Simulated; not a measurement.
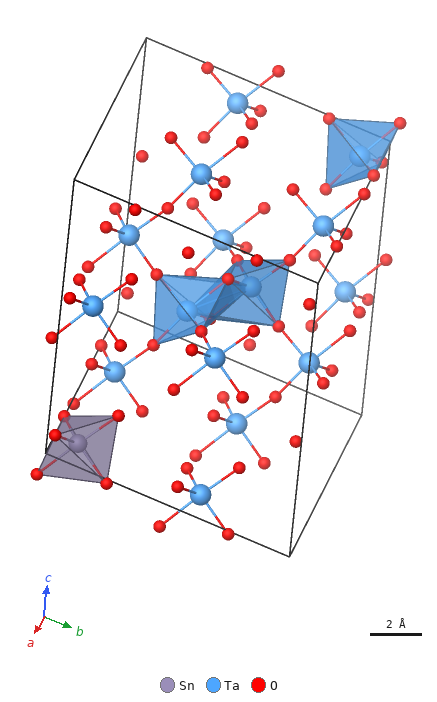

The input geometry (polyhedral view of the cell of the calculation, seen at an oblique angle; polyhedra are completed across the faces of the cell). An atom can appear more than once, as a periodic image.

## Geometry relaxation of Ta₁₅SnO₄₀ (part 1 of 5)

Ta₁₅SnO₄₀ (defect cell, 56 atoms in the cell), computed with DFT PBE, scalar-relativistic, plane waves, PAW, spin-polarised.

The structure derives from a Materials Project entry.

Log
```
settings of this run that can trade accuracy for cost: output.eigenvalues: false. Do not mix this run's numbers with those of runs without the same settings; the input reference describes each key
Engine: dft, aarch64-unknown-linux-gnu
Pseudopotentials: kind: paw
Pseudopotential: Sn, paw, valence charge 14, recommended cutoff 420 eV (normal), Sn.paw
Pseudopotential: Ta, paw, valence charge 13, recommended cutoff 420 eV (normal), Ta.paw
Pseudopotential: O, paw, valence charge 6, recommended cutoff 420 eV (normal), O.paw
Functional definition: PBE
  parameter kappa = 0.804
  parameter beta = 0.06672455060314922
  exchange = pbe_x(kappa = kappa, mu = beta*pi^2/3)
  correlation = pbe_c(beta = beta)
Crystal: 56 atoms, lattice volume = 1048.908 Å³
Basis set: ecut = 420 eV, 20569 PW (Γ), exchange–correlation on 150×150×150 points (8 copies of the dense FFT grid, shifted against one another)
Bands: 282, of which v1, the nominal top of the filled ones, is band 225 counted from 1 (224 counted from 0)
Symmetry: 1 space group operations
Space group: P1 (ITA 1), of the structure as read, at distance tolerance 1.0e-4 Å
Magnetic group: BNS 1.1 (UNI 1), of the structure as read, at distance tolerance 1.0e-4 Å
k-points: 8
Non-local potential: Sn, projectors of the file, l = 0: 2, l = 1: 2, l = 2: 2, l = 3: 2
Non-local potential: Ta, projectors of the file, l = 0: 3, l = 1: 2, l = 2: 2, l = 3: 1
Non-local potential: O, projectors of the file, l = 0: 2, l = 1: 2, l = 2: 1
PAW form: soft (Blöchl's): semilocal exchange-correlation on the pseudo side does not see the compensation charge
PAW one-centre angular grid: Sn, 590 points (default); XC on 64 Gauss nodes
PAW one-centre angular grid: Ta, 590 points (default); XC on 64 Gauss nodes
PAW one-centre angular grid: O, 110 points (default); XC on 64 Gauss nodes
Initial density: superposition of atomic densities (chi_scale 0.1, normalization cell, long waves kept (reshape's long-wave potential 0.14 eV rms))
Starting moments: Σ|m| = 2.5 μB on 5 of 56 sites
Initial wavefunctions: pseudopotential atomic-orbital guess
Functional: x = pbe(κ = 0.804, μ = 0.2195149727645171), c = pbe(β = 0.06672455060314922)
SCF iter   1: F=—  HF=-177757.575332 eV  |F-HF|=—  |Δ(HF+E_count)|=         —  Δρ=3.18e-2 (↑3.18e-2 ↓3.17e-2)  dr2=4.92e1  dr2_m=3.48e-1  M=1.000 μB ∫|m|=1.488 μB  β_m=0.30  ethr=3.10e-3  ⟨swp⟩=5.9  Hψ=15449  notcnv=0  defer=285
Mixer restart at iter 1: flushing history
preconditioner: auto → none  [metal: Δε(μ)=0.008 eV  Ē_g=11.937 eV  σ=0.050 eV  W_gap=0.09  n_scr=232 (ndim 8)  ℏωp=20.8 eV  f_vac=0.208  D(μ)=11.98/eV (n_scr^D=54)  sad-step TF]
SCF iter   2: F=—  HF=-177752.426643 eV  |F-HF|=—  |Δ(HF+E_count)|=    5.15e0  Δρ=2.09e-2 (↑2.03e-2 ↓2.09e-2)  dr2=2.23e1  dr2_m=2.03e-1  M=1.000 μB ∫|m|=1.363 μB  β_m=0.51  ethr=3.10e-3  ⟨swp⟩=2.1  Hψ=7147  notcnv=0  defer=789
SCF iter   3: F=—  HF=-177753.166148 eV  |F-HF|=—  |Δ(HF+E_count)|=   7.40e-1  Δρ=1.06e-2 (↑1.03e-2 ↓1.06e-2)  dr2=6.14e0  dr2_m=7.59e-2  M=0.972 μB ∫|m|=1.185 μB  β_m=0.47  ethr=3.10e-3  ⟨swp⟩=3.0  Hψ=7209  notcnv=0  defer=803
SCF iter   4: F=—  HF=-177753.367878 eV  |F-HF|=—  |Δ(HF+E_count)|=   2.02e-1  Δρ=1.07e-2 (↑6.37e-3 ↓1.07e-2)  dr2=2.90e0  dr2_m=1.86e-1  M=1.000 μB ∫|m|=1.228 μB  β_m=0.42  ethr=1.37e-3  ⟨swp⟩=3.0  Hψ=7442  notcnv=0  defer=818
SCF iter   5: F=—  HF=-177753.282025 eV  |F-HF|=—  |Δ(HF+E_count)|=   8.59e-2  Δρ=7.02e-3 (↑4.46e-3 ↓7.02e-3)  dr2=1.40e0  dr2_m=6.35e-2  M=0.885 μB ∫|m|=1.088 μB  β_m=0.36  ethr=6.45e-4  ⟨swp⟩=2.9  Hψ=7869  notcnv=0  defer=826
SCF iter   6: F=—  HF=-177753.149368 eV  |F-HF|=—  |Δ(HF+E_count)|=   1.33e-1  Δρ=3.42e-3 (↑1.64e-3 ↓3.42e-3)  dr2=2.91e-1  dr2_m=2.11e-2  M=0.934 μB ∫|m|=1.118 μB  β_m=0.37  ethr=3.11e-4  ⟨swp⟩=2.0  Hψ=6528  notcnv=0  defer=826
SCF iter   7: F=—  HF=-177753.197049 eV  |F-HF|=—  |Δ(HF+E_count)|=         —  Δρ=2.93e-3 (↑1.65e-3 ↓2.93e-3)  dr2=2.74e-1  dr2_m=1.59e-2  M=0.771 μB ∫|m|=0.950 μB  β_m=0.37  ethr=6.49e-5  ⟨swp⟩=2.0  Hψ=6847  notcnv=0  defer=826
SCF iter   8: F=—  HF=-177753.249165 eV  |F-HF|=—  |Δ(HF+E_count)|=   5.21e-2  Δρ=3.03e-3 (↑1.87e-3 ↓3.03e-3)  dr2=3.39e-1  dr2_m=9.97e-3  M=0.980 μB ∫|m|=1.146 μB  β_m=0.27  ethr=6.11e-5  ⟨swp⟩=2.2  Hψ=7286  notcnv=0  defer=816
SCF iter   9: F=—  HF=-177753.211940 eV  |F-HF|=—  |Δ(HF+E_count)|=   3.72e-2  Δρ=1.88e-3 (↑1.23e-3 ↓1.88e-3)  dr2=1.39e-1  dr2_m=3.99e-3  M=0.965 μB ∫|m|=1.128 μB  β_m=0.34  ethr=6.11e-5  ⟨swp⟩=1.2  Hψ=4733  notcnv=0  defer=816
SCF iter  10: F=—  HF=-177753.193153 eV  |F-HF|=—  |Δ(HF+E_count)|=   1.88e-2  Δρ=1.12e-3 (↑6.17e-4 ↓1.12e-3)  dr2=4.07e-2  dr2_m=2.01e-3  M=0.952 μB ∫|m|=1.116 μB  β_m=0.40  ethr=3.10e-5  ⟨swp⟩=1.9  Hψ=4720  notcnv=0  defer=818
SCF iter  11: F=—  HF=-177753.189646 eV  |F-HF|=—  |Δ(HF+E_count)|=   3.51e-3  Δρ=5.92e-4 (↑2.83e-4 ↓5.92e-4)  dr2=7.81e-3  dr2_m=9.62e-4  M=0.916 μB ∫|m|=1.081 μB  β_m=0.34  ethr=9.07e-6  ⟨swp⟩=2.0  Hψ=4996  notcnv=0  defer=818
SCF iter  12: F=—  HF=-177753.189238 eV  |F-HF|=—  |Δ(HF+E_count)|=   4.08e-4  Δρ=3.82e-4 (↑1.54e-4 ↓3.82e-4)  dr2=2.18e-3  dr2_m=4.93e-4  M=0.918 μB ∫|m|=1.084 μB  β_m=0.36  ethr=1.74e-6  ⟨swp⟩=1.9  Hψ=6111  notcnv=0  defer=818
SCF iter  13: F=—  HF=-177753.189255 eV  |F-HF|=—  |Δ(HF+E_count)|=   1.70e-5  Δρ=2.48e-4 (↑1.07e-4 ↓2.48e-4)  dr2=8.26e-4  dr2_m=1.75e-4  M=0.932 μB ∫|m|=1.099 μB  β_m=0.34  ethr=4.85e-7  ⟨swp⟩=2.0  Hψ=6807  notcnv=0  defer=818
SCF iter  14: F=—  HF=-177753.189246 eV  |F-HF|=—  |Δ(HF+E_count)|=   8.88e-6  Δρ=1.27e-4 (↑8.58e-5 ↓1.27e-4)  dr2=3.09e-4  dr2_m=5.27e-5  M=0.935 μB ∫|m|=1.104 μB  β_m=0.37  ethr=1.84e-7  ⟨swp⟩=2.0  Hψ=6720  notcnv=0  defer=818
SCF iter  15: F=—  HF=-177753.189307 eV  |F-HF|=—  |Δ(HF+E_count)|=   6.12e-5  Δρ=1.27e-4 (↑4.31e-5 ↓1.27e-4)  dr2=2.84e-4  dr2_m=4.44e-5  M=0.936 μB ∫|m|=1.106 μB  β_m=0.31  ethr=6.88e-8  ⟨swp⟩=2.1  Hψ=6827  notcnv=0  defer=818
SCF iter  16: F=—  HF=-177753.189308 eV  |F-HF|=—  |Δ(HF+E_count)|=   1.27e-6  Δρ=1.13e-4 (↑3.44e-5 ↓1.13e-4)  dr2=2.43e-4  dr2_m=2.56e-5  M=0.937 μB ∫|m|=1.108 μB  β_m=0.29  ethr=6.32e-8  ⟨swp⟩=2.0  Hψ=6118  notcnv=0  defer=818
SCF iter  17: F=—  HF=-177753.189308 eV  |F-HF|=—  |Δ(HF+E_count)|=   6.38e-8  Δρ=4.81e-5 (↑3.72e-5 ↓4.81e-5)  dr2=9.28e-5  dr2_m=5.23e-6  M=0.940 μB ∫|m|=1.112 μB  β_m=0.26  ethr=5.42e-8  ⟨swp⟩=2.0  Hψ=5824  notcnv=0  defer=818
SCF iter  18: F=—  HF=-177753.189302 eV  |F-HF|=—  |Δ(HF+E_count)|=   6.13e-6  Δρ=2.45e-5 (↑2.30e-5 ↓2.45e-5)  dr2=1.72e-5  dr2_m=2.89e-6  M=0.940 μB ∫|m|=1.112 μB  β_m=0.34  ethr=2.07e-8  ⟨swp⟩=1.0  Hψ=4555  notcnv=0  defer=818
SCF iter  19: F=—  HF=-177753.189303 eV  |F-HF|=—  |Δ(HF+E_count)|=   7.57e-7  Δρ=2.80e-5 (↑1.33e-5 ↓2.80e-5)  dr2=1.33e-5  dr2_m=2.78e-6  M=0.940 μB ∫|m|=1.112 μB  β_m=0.41  ethr=3.84e-9  ⟨swp⟩=1.2  Hψ=10375  notcnv=0
SCF iter  20: F=—  HF=-177753.189305 eV  |F-HF|=—  |Δ(HF+E_count)|=   1.64e-6  Δρ=3.66e-5 (↑8.19e-6 ↓3.66e-5)  dr2=2.43e-5  dr2_m=3.35e-6  M=0.941 μB ∫|m|=1.113 μB  β_m=0.34  ethr=2.95e-9  ⟨swp⟩=2.1  Hψ=7216  notcnv=0
SCF iter  21: F=—  HF=-177753.189304 eV  |F-HF|=—  |Δ(HF+E_count)|=   7.51e-7  Δρ=1.12e-5 (↑6.66e-6 ↓1.12e-5)  dr2=2.31e-6  dr2_m=3.58e-7  M=0.942 μB ∫|m|=1.115 μB  β_m=0.31  ethr=2.95e-9  ⟨swp⟩=2.0  Hψ=7492  notcnv=0
SCF iter  22: F=—  HF=-177753.189304 eV  |F-HF|=—  |Δ(HF+E_count)|=   1.28e-7  Δρ=1.62e-5 (↑4.58e-6 ↓1.62e-5)  dr2=4.90e-6  dr2_m=5.70e-7  M=0.942 μB ∫|m|=1.116 μB  β_m=0.33  ethr=5.15e-10  ⟨swp⟩=2.0  Hψ=7835  notcnv=0
SCF iter  23: F=-177753.189304 eV  HF=-177753.189304 eV  |F-HF|=7.81e-8  |Δ(HF+E_count)|=   8.52e-8  Δρ=3.93e-6 (↑2.92e-6 ↓3.93e-6)  dr2=1.60e-7  dr2_m=8.09e-8  M=0.942 μB ∫|m|=1.115 μB  ethr=5.15e-10  ⟨swp⟩=2.0  Hψ=5980  notcnv=0
SCF 1 converged in 23 iterations: F = -177753.189304 eV  dr2 = 1.60e-7
  greatest PAW one-centre occupation: 1.000 electrons in one spin orbital (limit 2), on the Ta atom at site 8 (counted from 0), in its partial waves of l = 0
relax step   1: F+E_penalty+E_count = -177753.18930385 eV  Δ(F+E_penalty+E_count) = +0.000e0 eV  max|allowed force component| = 2.588e0 eV/Å  Δτ_max = 0.0000 Å  (23 SCF iters, dr2 threshold 6.25e-5 eV, accepted)
Initial density: handed on by an earlier stage of this run
Starting moments: Σ|m| = 2.5 μB on 5 of 56 sites; this step starts from the density that it was given
Initial wavefunctions: those handed on with the density
iter 1 solved again at ethr=1.33e-4 eV; its pass at ethr=3.10e-3 eV (dr2=5.95e-1 eV) is discarded
SCF iter   1: F=—  HF=-177753.563311 eV  |F-HF|=—  |Δ(HF+E_count)|=         —  Δρ=6.82e-3 (↑3.06e-3 ↓6.82e-3)  dr2=5.94e-1  dr2_m=1.05e-1  M=0.988 μB ∫|m|=1.187 μB  β_m=0.30  ethr=1.33e-4  ⟨swp⟩=1.0  Hψ=13621  notcnv=0  defer=826
preconditioner: auto → none  [metal: Δε(μ)=0.042 eV  Ē_g=11.824 eV  σ=0.050 eV  W_gap=0.43  n_scr=232 (ndim 8)  ℏωp=20.8 eV  f_vac=0.301  D(μ)=9.52/eV (n_scr^D=42)]
SCF iter   2: F=—  HF=-177753.621939 eV  |F-HF|=—  |Δ(HF+E_count)|=   5.86e-2  Δρ=2.92e-3 (↑2.41e-3 ↓2.92e-3)  dr2=2.38e-1  dr2_m=1.41e-2  M=0.834 μB ∫|m|=1.017 μB  β_m=0.27  ethr=1.32e-4  ⟨swp⟩=3.0  Hψ=7282  notcnv=0  defer=826
SCF iter   3: F=—  HF=-177753.615111 eV  |F-HF|=—  |Δ(HF+E_count)|=   6.83e-3  Δρ=3.14e-3 (↑1.73e-3 ↓3.14e-3)  dr2=7.62e-2  dr2_m=3.01e-2  M=0.946 μB ∫|m|=1.130 μB  β_m=0.32  ethr=5.31e-5  ⟨swp⟩=2.0  Hψ=6904  notcnv=0  defer=826
SCF iter   4: F=—  HF=-177753.634078 eV  |F-HF|=—  |Δ(HF+E_count)|=   1.90e-2  Δρ=2.48e-3 (↑1.28e-3 ↓2.48e-3)  dr2=1.04e-1  dr2_m=1.52e-2  M=0.872 μB ∫|m|=1.054 μB  β_m=0.32  ethr=1.70e-5  ⟨swp⟩=2.0  Hψ=6385  notcnv=0  defer=826
SCF iter   5: F=—  HF=-177753.639485 eV  |F-HF|=—  |Δ(HF+E_count)|=   5.41e-3  Δρ=1.44e-3 (↑7.53e-4 ↓1.44e-3)  dr2=3.89e-2  dr2_m=5.21e-3  M=0.901 μB ∫|m|=1.077 μB  β_m=0.26  ethr=1.70e-5  ⟨swp⟩=2.1  Hψ=5920  notcnv=0  defer=826
SCF iter   6: F=—  HF=-177753.638932 eV  |F-HF|=—  |Δ(HF+E_count)|=   5.53e-4  Δρ=9.18e-4 (↑3.92e-4 ↓9.18e-4)  dr2=8.35e-3  dr2_m=3.13e-3  M=0.906 μB ∫|m|=1.077 μB  β_m=0.32  ethr=8.66e-6  ⟨swp⟩=1.9  Hψ=5877  notcnv=0  defer=826
SCF iter   7: F=—  HF=-177753.639932 eV  |F-HF|=—  |Δ(HF+E_count)|=   1.00e-3  Δρ=5.46e-4 (↑2.79e-4 ↓5.46e-4)  dr2=2.60e-3  dr2_m=1.25e-3  M=0.884 μB ∫|m|=1.051 μB  β_m=0.37  ethr=1.86e-6  ⟨swp⟩=2.1  Hψ=6639  notcnv=0  defer=826
SCF iter   8: F=—  HF=-177753.640297 eV  |F-HF|=—  |Δ(HF+E_count)|=   3.66e-4  Δρ=3.15e-4 (↑2.41e-4 ↓3.15e-4)  dr2=2.74e-3  dr2_m=2.39e-4  M=0.874 μB ∫|m|=1.036 μB  β_m=0.35  ethr=5.79e-7  ⟨swp⟩=2.0  Hψ=7052  notcnv=0  defer=826
SCF iter   9: F=—  HF=-177753.640185 eV  |F-HF|=—  |Δ(HF+E_count)|=   1.13e-4  Δρ=2.47e-4 (↑1.27e-4 ↓2.47e-4)  dr2=8.43e-4  dr2_m=1.93e-4  M=0.862 μB ∫|m|=1.022 μB  β_m=0.35  ethr=5.79e-7  ⟨swp⟩=2.3  Hψ=5580  notcnv=0  defer=826
SCF iter  10: F=—  HF=-177753.640233 eV  |F-HF|=—  |Δ(HF+E_count)|=   4.82e-5  Δρ=1.29e-4 (↑7.97e-5 ↓1.29e-4)  dr2=1.14e-4  dr2_m=6.88e-5  M=0.862 μB ∫|m|=1.019 μB  β_m=0.41  ethr=1.88e-7  ⟨swp⟩=2.1  Hψ=6468  notcnv=0  defer=826
SCF iter  11: F=—  HF=-177753.640292 eV  |F-HF|=—  |Δ(HF+E_count)|=   5.95e-5  Δρ=1.07e-4 (↑5.51e-5 ↓1.07e-4)  dr2=1.15e-4  dr2_m=4.01e-5  M=0.856 μB ∫|m|=1.011 μB  β_m=0.39  ethr=2.53e-8  ⟨swp⟩=2.0  Hψ=7147  notcnv=0  defer=826
SCF iter  12: F=—  HF=-177753.640304 eV  |F-HF|=—  |Δ(HF+E_count)|=   1.20e-5  Δρ=9.24e-5 (↑4.97e-5 ↓9.24e-5)  dr2=1.13e-4  dr2_m=3.32e-5  M=0.849 μB ∫|m|=1.002 μB  β_m=0.39  ethr=2.53e-8  ⟨swp⟩=2.0  Hψ=6910  notcnv=0  defer=826
SCF iter  13: F=—  HF=-177753.640307 eV  |F-HF|=—  |Δ(HF+E_count)|=   3.00e-6  Δρ=3.43e-5 (↑2.71e-5 ↓3.43e-5)  dr2=2.00e-5  dr2_m=4.75e-6  M=0.848 μB ∫|m|=0.999 μB  β_m=0.39  ethr=2.53e-8  ⟨swp⟩=2.1  Hψ=6358  notcnv=0  defer=826
SCF iter  14: F=—  HF=-177753.640318 eV  |F-HF|=—  |Δ(HF+E_count)|=   1.03e-5  Δρ=1.14e-4 (↑2.70e-5 ↓1.14e-4)  dr2=2.82e-4  dr2_m=2.52e-5  M=0.853 μB ∫|m|=1.002 μB  β_m=0.31  ethr=4.46e-9  ⟨swp⟩=2.0  Hψ=6940  notcnv=0  defer=826
iter 15 did not close the SCF: its close was put off for a magnetic moment that had not settled (scf_convergence_deferred on its scf_iter line)
SCF iter  15: F=-177753.640246 eV  HF=-177753.640310 eV  |F-HF|=6.38e-5  |Δ(HF+E_count)|=   7.76e-6  Δρ=5.95e-5 (↑1.38e-5 ↓5.95e-5)  dr2=7.42e-5  dr2_m=6.80e-6  M=0.850 μB ∫|m|=0.999 μB  β_m=0.43  ethr=4.46e-9  ⟨swp⟩=1.0  Hψ=9299  notcnv=0
iter 16 did not close the SCF: its close was put off for a magnetic moment that had not settled (scf_convergence_deferred on its scf_iter line)
SCF iter  16: F=-177753.640269 eV  HF=-177753.640310 eV  |F-HF|=4.06e-5  |Δ(HF+E_count)|=   2.74e-7  Δρ=4.98e-5 (↑8.69e-6 ↓4.98e-5)  dr2=4.75e-5  dr2_m=5.31e-6  M=0.848 μB ∫|m|=0.997 μB  β_m=0.40  ethr=4.46e-9  ⟨swp⟩=1.0  Hψ=9770  notcnv=0
iter 17 did not close the SCF: its close was put off for a magnetic moment that had not settled (scf_convergence_deferred on its scf_iter line)
SCF iter  17: F=-177753.640300 eV  HF=-177753.640309 eV  |F-HF|=8.78e-6  |Δ(HF+E_count)|=   1.03e-6  Δρ=2.41e-5 (↑3.05e-6 ↓2.41e-5)  dr2=1.04e-5  dr2_m=1.29e-6  M=0.846 μB ∫|m|=0.994 μB  β_m=0.38  ethr=4.46e-9  ⟨swp⟩=1.0  Hψ=9088  notcnv=0
SCF iter  18: F=-177753.640308 eV  HF=-177753.640308 eV  |F-HF|=3.07e-7  |Δ(HF+E_count)|=   2.36e-7  Δρ=3.95e-6 (↑2.29e-6 ↓3.95e-6)  dr2=3.54e-7  dr2_m=4.00e-8  M=0.845 μB ∫|m|=0.993 μB  ethr=2.31e-9  ⟨swp⟩=1.0  Hψ=9088  notcnv=0
SCF 2 converged in 18 iterations: F = -177753.640308 eV  dr2 = 3.54e-7
  greatest PAW one-centre occupation: 1.000 electrons in one spin orbital (limit 2), on the Ta atom at site 15 (counted from 0), in its partial waves of l = 0
relax step   2: F+E_penalty+E_count = -177753.64030801 eV  Δ(F+E_penalty+E_count) = -4.510e-1 eV  max|allowed force component| = 1.066e0 eV/Å  Δτ_max = 0.1255 Å  (18 SCF iters, dr2 threshold 1.00e-4 eV, accepted)
[... from here on the SCF iterations and repeated set-up lines of each step are left out, up to the last step ...]
SCF 3 converged in 9 iterations: F = -177753.843018 eV  dr2 = 9.92e-6
relax step   3: F+E_penalty+E_count = -177753.84301765 eV  Δ(F+E_penalty+E_count) = -2.027e-1 eV  max|allowed force component| = 6.942e-1 eV/Å  Δτ_max = 0.1029 Å  (9 SCF iters, dr2 threshold 7.11e-5 eV, accepted)
SCF 4 converged in 7 iterations: F = -177753.794650 eV  dr2 = 3.08e-5
relax step   4: F+E_penalty+E_count = -177753.79465030 eV  Δ(F+E_penalty+E_count) = +4.837e-2 eV  max|allowed force component| = 1.903e0 eV/Å  Δτ_max = 0.1697 Å  (7 SCF iters, dr2 threshold 8.18e-5 eV, rejected (line search))
SCF 5 converged in 11 iterations: F = -177754.000118 eV  dr2 = 2.02e-8
relax step   5: F+E_penalty+E_count = -177754.00011838 eV  Δ(F+E_penalty+E_count) = -1.571e-1 eV  max|allowed force component| = 3.990e-1 eV/Å  Δτ_max = 0.0817 Å  (11 SCF iters, accepted)
SCF 6 converged in 6 iterations: F = -177754.068587 eV  dr2 = 3.44e-5
relax step   6: F+E_penalty+E_count = -177754.06858679 eV  Δ(F+E_penalty+E_count) = -6.847e-2 eV  max|allowed force component| = 1.526e-1 eV/Å  Δτ_max = 0.1000 Å  (6 SCF iters, dr2 threshold 5.26e-5 eV, accepted)
SCF 7 converged in 9 iterations: F = -177754.097450 eV  dr2 = 6.11e-7
relax step   7: F+E_penalty+E_count = -177754.09745030 eV  Δ(F+E_penalty+E_count) = -2.886e-2 eV  max|allowed force component| = 9.547e-2 eV/Å  Δτ_max = 0.1500 Å  (9 SCF iters, dr2 threshold 3.41e-6 eV, accepted)
SCF 8 converged in 10 iterations: F = -177754.109639 eV  dr2 = 8.34e-8
relax step   8: F+E_penalty+E_count = -177754.10963914 eV  Δ(F+E_penalty+E_count) = -1.219e-2 eV  max|allowed force component| = 6.698e-2 eV/Å  Δτ_max = 0.0951 Å  (10 SCF iters, accepted)
SCF 9 converged in 9 iterations: F = -177754.114334 eV  dr2 = 6.99e-8
relax step   9: F+E_penalty+E_count = -177754.11433373 eV  Δ(F+E_penalty+E_count) = -4.695e-3 eV  max|allowed force component| = 5.480e-2 eV/Å  Δτ_max = 0.0754 Å  (9 SCF iters, accepted)
SCF 10 converged in 9 iterations: F = -177754.115491 eV  dr2 = 4.91e-8
relax step  10: F+E_penalty+E_count = -177754.11549142 eV  Δ(F+E_penalty+E_count) = -1.158e-3 eV  max|allowed force component| = 8.444e-2 eV/Å  Δτ_max = 0.0525 Å  (9 SCF iters, accepted)
SCF 11 converged in 5 iterations: F = -177754.116388 eV  dr2 = 2.63e-6
```

The run behind this (56 atoms in its input) needed 14 min of wall time on 8 threads of Arm Neoverse V2, with a peak memory of 10 GiB. Launch command: `dft run input.yaml --threads 8 --pin off --max-ram 16384MiB --backend cpu --events-out ev --progress --plain --runs-dir out`. The host was shared, and the program was a development build.
